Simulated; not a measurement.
Input structure:

```
CELL_PARAMETERS angstrom
3.85438 0.00000 0.00000
0.00000 4.26733 0.00000
0.00000 0.00000 28.51204
ATOMIC_POSITIONS crystal
Ge 0.75000 0.90231 0.26667
Se 0.25000 0.49323 0.26947
Se 0.75000 0.99134 0.35379
Ge 0.25000 0.39872 0.35796
Ge 0.75000 0.60083 0.45113
Se 0.25000 0.00043 0.46038
Se 0.75000 0.50043 0.53962
Ge 0.25000 0.10084 0.54888
Ge 0.75000 0.89872 0.64204
Se 0.25000 0.49134 0.64621
Se 0.75000 0.99323 0.73053
Ge 0.25000 0.40231 0.73333
```

**Work out the structure from the coordinates.**

The solid is GeSe. It has 12 atoms to the cell (6 Ge, 6 Se). Coordination numbers (contacts within bonding distance): Ge 3 and Se 3.

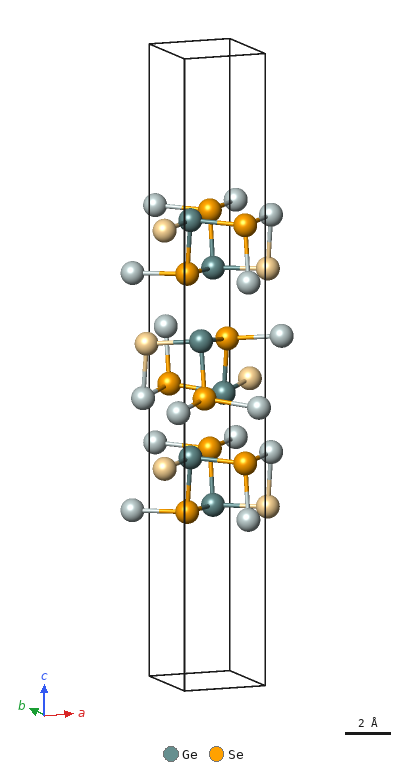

Ball-and-stick representation of a periodic structure, projected slightly off an axis. The simulation cell is outlined; an atom on or near a face, edge or corner is repeated at each equivalent position. Every bond is drawn to its end, so some atoms lie outside the box, in fainter colours. Colours: germanium teal, selenium orange.

The initial geometry was a structure based on an entry of the Crystallography Open Database, from which, or from its relaxed cell, a slab was cut. The atoms were relaxed in a fixed cell with DFT PBEsol, scalar-relativistic, plane waves, PAW.

The PBEsol relaxation behind this (12 atoms in its input) took 7.9 min on one thread of Intel Xeon 6975P-C (Granite Rapids), with a peak memory of 1.3 GiB. The command was `dft run input.yaml --threads 1 --pin off --max-ram 2560MiB --backend cpu --events-out ev --progress --plain --runs-dir out`. The host was shared, and the program was a development build.
